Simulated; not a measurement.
# Run report: AlNi, elastic-constant calculation (part 1 of 2)

- system: AlNi (2 atoms in the cell)
- method: DFT PBEsol, scalar-relativistic, plane waves, PAW, no spin polarisation

The structure derives from a Materials Project entry. Some settings of this run were made unusual or wrong on purpose. Figures and captions count atoms from 1; the log counts them from 0 in places.

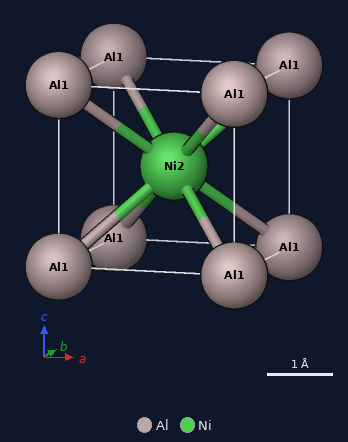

Fig. 1: The structure (ball-and-stick view of the cell of the calculation, seen slightly off an axis; atoms are numbered from 1 in the order of the input).

The input
```yaml
crystal:
  lattice:
    - [2.0240845325, -2.0240834519, 0.0]
    - [2.0240845325, 2.0240834519, 0.0]
    - [0.0, 0.0, 2.8647504709]
  atoms:
    - { symbol: Al, position: [0.0, 0.0, 0.0] }
    - { symbol: Ni, position: [0.5, 0.5, 0.5] }
basis:
  ecutwfc: 420
kpoints:
  mp_grid: { grid: [16, 16, 14] }
hamiltonian:
  xc: pbesol
scf:
  occupations: { method: gaussian, width: 1.5 }
  max_iter: 90
output:
  forces: true
  stress: true
  eigenvalues: true
elastic:
  mode: relaxed_ion
  stencil: two_point
```

Machine: 1 thread of Arm Neoverse V2, 24 GiB of memory available, shared host.

Run as:
```bash
dft run input.yaml --threads 1 --pin off --max-ram 3072MiB --backend cpu --events-out ev --progress --plain --runs-dir out
```

Output
```
Warning: crystal.lattice, of which some number shows no typed digit to judge by, misses the space group found at crystal.symmetry.tolerance 1.0e-5 by more than rounding, which is why this is a warning: the operation that it misses by the most changes a squared length by the fraction 1.07e-6, and from 1e-6 on that is taken for a strain and not for rounding. The run uses the lattice that is a stretch of the typed one, with no rotation, onto the one that keeps every operation to a double's rounding (on a very oblique basis the stretch itself rounds by more); the deck's lattice vector that moved farthest moved by 7.64e-7 Å. To run the lattice as typed, set crystal.symmetry.tolerance under 1.06e-6, the least fraction by which an operation that the lattice misses changes a squared length (the same key also sets how far an atom may lie from its image, so lowering it can lose operations that the atoms keep only within it), or set crystal.symmetry.detect: false (a key that needs symmetry detection or time reversal refuses this as the deck is read). crystal.lattice made exact, in Å and degrees: [[2.024083992200072, -2.024083992200072, 0.0], [2.024083992200072, 2.024083992200072, 0.0], [0.0, 0.0, 2.8647504709]]. Pasted over the deck's crystal.lattice, beside positions in fractional coordinates, it runs the same cell (given as lengths and angles, that cell in the form's own orientation, a rigid turn of the misfit's size from the one run here, for which a checkpoint.post_process_only pass over this run's state can be refused: where this run relaxes nothing, give such a pass this deck's own crystal.lattice, as typed; behind a relaxation, as crystal.lattice, the state's own cell, identity.cell in its checkpoint.json), and a matrix so pasted ends this notice, except on a very skew basis of the lattice, where the rounding of the pasted numbers themselves can read as a misfit: the cell is then moved again, and that move is told again. The lattice as run is in this notice's lattice.as_run_ang field (Run.prep()["deck_notices"] in Python, the deck_notice line of an events file, deck_notices of dft run --dry-run=json, or deck_notices in record.json in the deck's checkpoint.write directory).
band count auto-derived: 17 (N_el = 21.0; filled up to band 11; 15 by the electrons, moments and atoms)
Engine: dft, aarch64-unknown-linux-gnu
Pseudopotentials: kind: paw
Pseudopotential: Al, paw, valence charge 3, recommended cutoff 420 eV (normal), Al.paw
Pseudopotential: Ni, paw, valence charge 18, recommended cutoff 420 eV (normal), Ni.paw
Functional definition: PBEsol
  exchange = pbesol_x
  correlation = pbesol_c
Crystal: 2 atoms, lattice volume = 23.473 Å³
Basis set: ecut = 420 eV, 461 PW (Γ), exchange–correlation on 40×40×40 points (8 copies of the dense FFT grid, shifted against one another)
Bands: 17, of which v1, the nominal top of the filled ones, is band 11 counted from 1 (10 counted from 0)
Symmetry: 16 space group operations
Space group: P4/mmm (ITA 123), of the structure as read, at distance tolerance 2.9e-5 Å
k-points: 360 of 3584
Non-local potential: Al, projectors of the file, l = 0: 2, l = 1: 2, l = 2: 1
Non-local potential: Ni, projectors of the file, l = 0: 3, l = 1: 2, l = 2: 3, l = 3: 1
PAW form: soft (Blöchl's): semilocal exchange-correlation on the pseudo side does not see the compensation charge
PAW frozen core: Al, regenerated for the run's functional, and the local potential with it (the file was generated under x = pbe(κ = 0.804, μ = 0.2195149727645171), c = pbe(β = 0.06672455060314922))
PAW frozen core: Ni, regenerated for the run's functional, and the local potential with it (the file was generated under x = pbe(κ = 0.804, μ = 0.2195149727645171), c = pbe(β = 0.06672455060314922))
PAW one-centre angular grid: Al, 110 points (default); XC on 64 Gauss nodes
PAW one-centre angular grid: Ni, 590 points (default); XC on 64 Gauss nodes
Initial density: superposition of atomic densities (neutral atoms: chi_scale 0, normalization atom), corrected by the library's trained network
Initial wavefunctions: pseudopotential atomic-orbital guess
Functional: x = pbesol(κ = 0.804, μ = 0.12345679012345678), c = pbesol(β = 0.046)
SCF iter   1: F=—  HF=-6331.350805 eV  |F-HF|=—  |Δ(HF+E_count)|=         —  Δρ=3.80e-2  dr2=2.32e-1  ethr=1.77e-3  ⟨swp⟩=4.7  Hψ=25690  notcnv=0
preconditioner: auto → none  [metal: Δε(μ)=0.004 eV  Ē_g=12.154 eV  σ=1.500 eV  W_gap=0.00  n_scr=6 (ndim 8)  ℏωp=27.6 eV  f_vac=0.000  D(μ)=0.89/eV (n_scr^D=6)  sad-step TF]
SCF iter   2: F=—  HF=-6331.331495 eV  |F-HF|=—  |Δ(HF+E_count)|=   1.93e-2  Δρ=1.96e-2  dr2=7.17e-2  ethr=1.11e-3  ⟨swp⟩=1.0  Hψ=9000  notcnv=0
SCF iter   3: F=—  HF=-6331.322673 eV  |F-HF|=—  |Δ(HF+E_count)|=   8.82e-3  Δρ=3.76e-3  dr2=2.11e-3  ethr=3.42e-4  ⟨swp⟩=1.0  Hψ=6080  notcnv=0
SCF iter   4: F=—  HF=-6331.322393 eV  |F-HF|=—  |Δ(HF+E_count)|=   2.80e-4  Δρ=2.66e-4  dr2=2.57e-6  ethr=1.01e-5  ⟨swp⟩=1.9  Hψ=7341  notcnv=0
SCF iter   5: F=—  HF=-6331.322388 eV  |F-HF|=—  |Δ(HF+E_count)|=   5.35e-6  Δρ=1.81e-5  dr2=2.16e-8  ethr=1.23e-8  ⟨swp⟩=2.1  Hψ=9974  notcnv=0
SCF iter   6: F=—  HF=-6331.322401 eV  |F-HF|=—  |Δ(HF+E_count)|=   1.34e-5  Δρ=1.44e-6  dr2=3.10e-10  ethr=1.03e-10  ⟨swp⟩=2.0  Hψ=10071  notcnv=0
SCF iter   7: F=—  HF=-6331.322401 eV  |F-HF|=—  |Δ(HF+E_count)|=  1.73e-11  Δρ=8.20e-8  dr2=4.15e-13  ethr=1.48e-12  ⟨swp⟩=1.1  Hψ=6122  notcnv=0
SCF iter   8: F=-6331.322401 eV  HF=-6331.322401 eV  |F-HF|=9.09e-13  |Δ(HF+E_count)|=  9.09e-13  Δρ=1.53e-8  dr2=3.71e-14  ethr=1.00e-12  ⟨swp⟩=4.7  Hψ=20802  notcnv=0
SCF 1 converged in 8 iterations: F = -6331.322401 eV  dr2 = 3.71e-14
  greatest PAW one-centre occupation: 1.001 electrons in one spin orbital (limit 2), on the Ni atom at site 1 (counted from 0), in its partial waves of l = 1
Crystal: 2 atoms, lattice volume = 23.426 Å³
Symmetry: 8 space group operations
k-points: 584 of 3584
Initial density: handed on by an earlier stage of this run
Initial wavefunctions: those handed on with the density
iter 1 solved again at ethr=5.93e-8 eV; its pass at ethr=3.10e-3 eV (dr2=1.25e-5 eV) is discarded
SCF iter   1: F=—  HF=-6331.321334 eV  |F-HF|=—  |Δ(HF+E_count)|=         —  Δρ=3.03e-4  dr2=1.37e-5  ethr=5.93e-8  ⟨swp⟩=2.1  Hψ=51025  notcnv=0
preconditioner: auto → none  [metal: Δε(μ)=0.015 eV  Ē_g=12.309 eV  σ=1.500 eV  W_gap=0.01  n_scr=6 (ndim 8)  ℏωp=27.7 eV  f_vac=0.000  D(μ)=0.84/eV (n_scr^D=6)]
SCF iter   2: F=—  HF=-6331.321330 eV  |F-HF|=—  |Δ(HF+E_count)|=   4.21e-6  Δρ=7.47e-5  dr2=8.50e-7  ethr=5.93e-8  ⟨swp⟩=1.0  Hψ=9871  notcnv=0
SCF iter   3: F=—  HF=-6331.321338 eV  |F-HF|=—  |Δ(HF+E_count)|=   8.18e-6  Δρ=2.39e-5  dr2=7.29e-8  ethr=4.05e-9  ⟨swp⟩=2.1  Hψ=15359  notcnv=0
SCF iter   4: F=—  HF=-6331.321338 eV  |F-HF|=—  |Δ(HF+E_count)|=   2.21e-8  Δρ=2.50e-6  dr2=6.77e-10  ethr=3.47e-10  ⟨swp⟩=2.3  Hψ=14134  notcnv=0
SCF iter   5: F=—  HF=-6331.321338 eV  |F-HF|=—  |Δ(HF+E_count)|=  8.73e-11  Δρ=4.95e-7  dr2=2.89e-11  ethr=3.23e-12  ⟨swp⟩=1.3  Hψ=10523  notcnv=0
SCF iter   6: F=—  HF=-6331.321338 eV  |F-HF|=—  |Δ(HF+E_count)|=  5.46e-12  Δρ=7.18e-8  dr2=6.12e-13  ethr=1.38e-13 (applied; sched 1.00e-12)  ⟨swp⟩=1.3  Hψ=10168  notcnv=0
SCF iter   7: F=-6331.321338 eV  HF=-6331.321338 eV  |F-HF|=1.82e-12  |Δ(HF+E_count)|=    0.00e0  Δρ=6.40e-9  dr2=4.20e-15  ethr=1.00e-12  ⟨swp⟩=4.1  Hψ=31451  notcnv=0
SCF 2 converged in 7 iterations: F = -6331.321338 eV  dr2 = 4.20e-15
Crystal: 2 atoms, lattice volume = 23.520 Å³
iter 1 solved again at ethr=4.38e-11 eV; its pass at ethr=3.10e-3 eV (dr2=9.21e-9 eV) is discarded
SCF iter   1: F=—  HF=-6331.323291 eV  |F-HF|=—  |Δ(HF+E_count)|=         —  Δρ=7.18e-6  dr2=1.11e-8  ethr=4.38e-11  ⟨swp⟩=2.4  Hψ=51121  notcnv=0
preconditioner: auto → none  [metal: Δε(μ)=0.011 eV  Ē_g=12.272 eV  σ=1.500 eV  W_gap=0.00  n_scr=6 (ndim 8)  ℏωp=27.6 eV  f_vac=0.000  D(μ)=0.84/eV (n_scr^D=6)]
SCF iter   2: F=—  HF=-6331.323284 eV  |F-HF|=—  |Δ(HF+E_count)|=   6.94e-6  Δρ=2.39e-6  dr2=1.09e-9  ethr=4.38e-11  ⟨swp⟩=2.0  Hψ=14463  notcnv=0
SCF iter   3: F=—  HF=-6331.323284 eV  |F-HF|=—  |Δ(HF+E_count)|=  7.46e-11  Δρ=1.31e-6  dr2=3.35e-10  ethr=5.17e-12  ⟨swp⟩=1.0  Hψ=9862  notcnv=0
SCF iter   4: F=—  HF=-6331.323284 eV  |F-HF|=—  |Δ(HF+E_count)|=  2.91e-11  Δρ=1.80e-7  dr2=1.04e-11  ethr=1.60e-12  ⟨swp⟩=1.3  Hψ=10095  notcnv=0
SCF iter   5: F=—  HF=-6331.323284 eV  |F-HF|=—  |Δ(HF+E_count)|=  1.82e-12  Δρ=1.16e-7  dr2=3.21e-12  ethr=4.95e-14 (applied; sched 1.00e-12)  ⟨swp⟩=2.0  Hψ=13079  notcnv=0  defer=33
SCF iter   6: F=—  HF=-6331.323284 eV  |F-HF|=—  |Δ(HF+E_count)|=  1.82e-12  Δρ=2.68e-8  dr2=1.80e-13  ethr=1.53e-14 (applied; sched 1.00e-12)  ⟨swp⟩=1.0  Hψ=9862  notcnv=0  defer=36
SCF iter   7: F=-6331.323284 eV  HF=-6331.323284 eV  |F-HF|=9.09e-13  |Δ(HF+E_count)|=  1.82e-12  Δρ=2.04e-9  dr2=1.44e-16  ethr=1.00e-12  ⟨swp⟩=3.2  Hψ=25222  notcnv=0
SCF 3 converged in 7 iterations: F = -6331.323284 eV  dr2 = 1.44e-16
iter 1 solved again at ethr=5.53e-8 eV; its pass at ethr=3.10e-3 eV (dr2=1.16e-5 eV) is discarded
SCF iter   1: F=—  HF=-6331.321376 eV  |F-HF|=—  |Δ(HF+E_count)|=         —  Δρ=2.94e-4  dr2=1.13e-5  ethr=5.53e-8  ⟨swp⟩=2.1  Hψ=31462  notcnv=0
preconditioner: auto → none  [metal: Δε(μ)=0.014 eV  Ē_g=12.308 eV  σ=1.500 eV  W_gap=0.01  n_scr=6 (ndim 8)  ℏωp=27.7 eV  f_vac=0.000  D(μ)=0.84/eV (n_scr^D=6)]
SCF iter   2: F=—  HF=-6331.321373 eV  |F-HF|=—  |Δ(HF+E_count)|=   2.94e-6  Δρ=7.45e-5  dr2=5.27e-7  ethr=5.38e-8  ⟨swp⟩=1.0  Hψ=6094  notcnv=0
SCF iter   3: F=—  HF=-6331.321383 eV  |F-HF|=—  |Δ(HF+E_count)|=   1.04e-5  Δρ=2.50e-5  dr2=6.84e-8  ethr=2.51e-9  ⟨swp⟩=2.4  Hψ=9546  notcnv=0
SCF iter   4: F=—  HF=-6331.321383 eV  |F-HF|=—  |Δ(HF+E_count)|=   2.05e-8  Δρ=3.10e-6  dr2=1.17e-9  ethr=3.26e-10  ⟨swp⟩=2.3  Hψ=8919  notcnv=0
SCF iter   5: F=—  HF=-6331.321383 eV  |F-HF|=—  |Δ(HF+E_count)|=  6.55e-11  Δρ=3.37e-7  dr2=1.53e-11  ethr=5.59e-12  ⟨swp⟩=1.1  Hψ=6131  notcnv=0
SCF iter   6: F=—  HF=-6331.321383 eV  |F-HF|=—  |Δ(HF+E_count)|=  9.09e-13  Δρ=5.18e-8  dr2=3.52e-13  ethr=7.28e-14 (applied; sched 1.00e-12)  ⟨swp⟩=1.7  Hψ=6981  notcnv=0  defer=38
SCF iter   7: F=-6331.321383 eV  HF=-6331.321383 eV  |F-HF|=9.09e-13  |Δ(HF+E_count)|=  9.09e-13  Δρ=6.30e-9  dr2=5.10e-15  ethr=1.00e-12  ⟨swp⟩=4.0  Hψ=18541  notcnv=0
SCF 4 converged in 7 iterations: F = -6331.321383 eV  dr2 = 5.10e-15
iter 1 solved again at ethr=6.45e-11 eV; its pass at ethr=3.10e-3 eV (dr2=1.35e-8 eV) is discarded
SCF iter   1: F=—  HF=-6331.323303 eV  |F-HF|=—  |Δ(HF+E_count)|=         —  Δρ=8.62e-6  dr2=1.55e-8  ethr=6.45e-11  ⟨swp⟩=2.3  Hψ=30833  notcnv=0
preconditioner: auto → none  [metal: Δε(μ)=0.025 eV  Ē_g=12.271 eV  σ=1.500 eV  W_gap=0.01  n_scr=6 (ndim 8)  ℏωp=27.6 eV  f_vac=0.000  D(μ)=0.84/eV (n_scr^D=6)]
SCF iter   2: F=—  HF=-6331.323296 eV  |F-HF|=—  |Δ(HF+E_count)|=   6.97e-6  Δρ=2.10e-6  dr2=7.33e-10  ethr=6.45e-11  ⟨swp⟩=2.0  Hψ=8903  notcnv=0
SCF iter   3: F=—  HF=-6331.323296 eV  |F-HF|=—  |Δ(HF+E_count)|=  3.64e-11  Δρ=1.08e-6  dr2=1.96e-10  ethr=3.49e-12  ⟨swp⟩=1.0  Hψ=6072  notcnv=0
SCF iter   4: F=—  HF=-6331.323296 eV  |F-HF|=—  |Δ(HF+E_count)|=  7.28e-12  Δρ=1.13e-7  dr2=4.12e-12  ethr=9.32e-13 (applied; sched 1.00e-12)  ⟨swp⟩=1.2  Hψ=6187  notcnv=0
SCF iter   5: F=—  HF=-6331.323296 eV  |F-HF|=—  |Δ(HF+E_count)|=  9.09e-13  Δρ=7.47e-8  dr2=1.33e-12  ethr=1.96e-14 (applied; sched 1.00e-12)  ⟨swp⟩=2.6  Hψ=9360  notcnv=0  defer=28
SCF iter   6: F=-6331.323296 eV  HF=-6331.323296 eV  |F-HF|=1.82e-12  |Δ(HF+E_count)|=  1.82e-12  Δρ=1.90e-8  dr2=8.75e-14  ethr=1.00e-12  ⟨swp⟩=3.0  Hψ=19949  notcnv=0
SCF 5 converged in 6 iterations: F = -6331.323296 eV  dr2 = 8.75e-14
Symmetry: 4 space group operations
k-points: 962 of 3584
iter 1 solved again at ethr=9.65e-9 eV; its pass at ethr=3.10e-3 eV (dr2=2.03e-6 eV) is discarded
SCF iter   1: F=—  HF=-6331.322370 eV  |F-HF|=—  |Δ(HF+E_count)|=         —  Δρ=1.30e-4  dr2=3.06e-6  ethr=9.65e-9  ⟨swp⟩=2.5  Hψ=86509  notcnv=0
preconditioner: auto → none  [metal: Δε(μ)=0.013 eV  Ē_g=12.290 eV  σ=1.500 eV  W_gap=0.00  n_scr=6 (ndim 8)  ℏωp=27.6 eV  f_vac=0.000  D(μ)=0.84/eV (n_scr^D=6)]
SCF iter   2: F=—  HF=-6331.322364 eV  |F-HF|=—  |Δ(HF+E_count)|=   6.57e-6  Δρ=5.24e-5  dr2=4.82e-7  ethr=9.65e-9  ⟨swp⟩=1.5  Hψ=19416  notcnv=0
SCF iter   3: F=—  HF=-6331.322364 eV  |F-HF|=—  |Δ(HF+E_count)|=   1.75e-7  Δρ=2.96e-6  dr2=7.93e-10  ethr=2.30e-9  ⟨swp⟩=1.5  Hψ=19356  notcnv=0
SCF iter   4: F=—  HF=-6331.322364 eV  |F-HF|=—  |Δ(HF+E_count)|=  2.75e-10  Δρ=5.47e-7  dr2=1.85e-11  ethr=3.78e-12  ⟨swp⟩=2.1  Hψ=25465  notcnv=0
SCF iter   5: F=—  HF=-6331.322364 eV  |F-HF|=—  |Δ(HF+E_count)|=  9.09e-13  Δρ=1.99e-7  dr2=4.46e-12  ethr=8.79e-14 (applied; sched 1.00e-12)  ⟨swp⟩=2.3  Hψ=25886  notcnv=0  defer=59
SCF iter   6: F=-6331.322364 eV  HF=-6331.322364 eV  |F-HF|=9.09e-13  |Δ(HF+E_count)|=  9.09e-13  Δρ=1.94e-8  dr2=2.27e-14  ethr=1.00e-12  ⟨swp⟩=3.4  Hψ=60018  notcnv=0
SCF 6 converged in 6 iterations: F = -6331.322364 eV  dr2 = 2.27e-14
iter 1 solved again at ethr=2.57e-11 eV; its pass at ethr=3.10e-3 eV (dr2=5.41e-9 eV) is discarded
```

Timing: the PBEsol elastic-constant run behind this (2 atoms in its input) took 87 s of wall time on one thread of Arm Neoverse V2. The machine was shared, and the program was a development build.
